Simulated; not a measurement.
HgF$_{2}$

```yaml
crystal:
  lattice:
    - [2.65920, -2.65920, 0.00000]
    - [2.65920, 2.65920, 0.00000]
    - [0.00000, 0.00000, 5.54000]
  atoms:
    - { symbol: Hg, position: [0.00000, 0.00000, 0.00000] }
    - { symbol: Hg, position: [0.50000, 0.50000, 0.50000] }
    - { symbol: F, position: [0.00000, 0.50000, 0.25000] }
    - { symbol: F, position: [0.50000, 0.00000, 0.75000] }
    - { symbol: F, position: [0.50000, 0.00000, 0.25000] }
    - { symbol: F, position: [0.00000, 0.50000, 0.75000] }
```

Space group I4/mmm; changed on purpose from its base cell (strain -0.040 along x and y, +0.000 along z, atoms carried along); computed pressure about 11 GPa in this cell.

Theory: DFT r2SCAN, scalar-relativistic, plane waves, PAW.

Question: Predict the valence pseudo-density and electron localisation function between the atoms.

Answer: Hg–F (2.34 Å): ρ at the midpoint is about 0.4 e/Å³, with its minimum of 0.35 e/Å³ about 1.3 Å from Hg; the ELF is about 0.10 at the midpoint; no shared electron pair shows on this line.

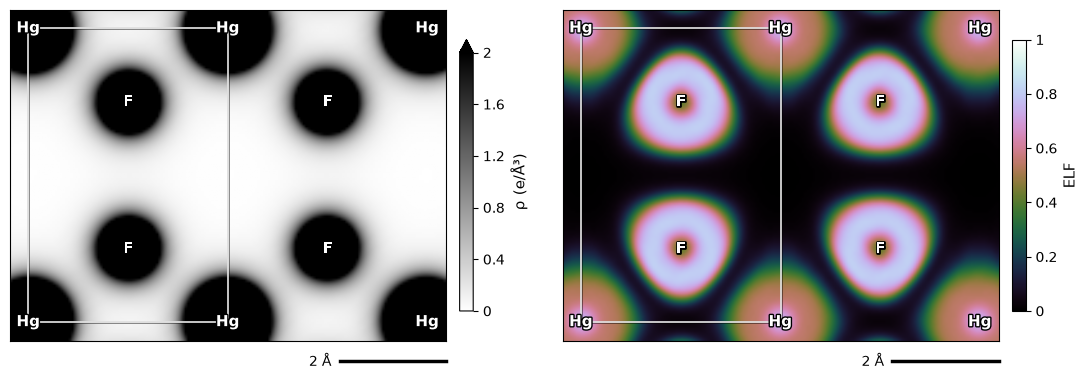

Computed valence pseudo-density and electron localisation function on the (100) plane of the conventional cell, in this order. 

Timing: the r2SCAN single point behind this (3 atoms in its input) took 7.9 s of wall time on one thread of Arm Neoverse V1, with a peak memory of 0.44 GiB. Launch command: `dft run input.yaml --threads 1 --pin off --max-ram 2560MiB --backend cpu --events-out ev --progress --plain --runs-dir out`. The host was shared with other jobs. The program was a development build.
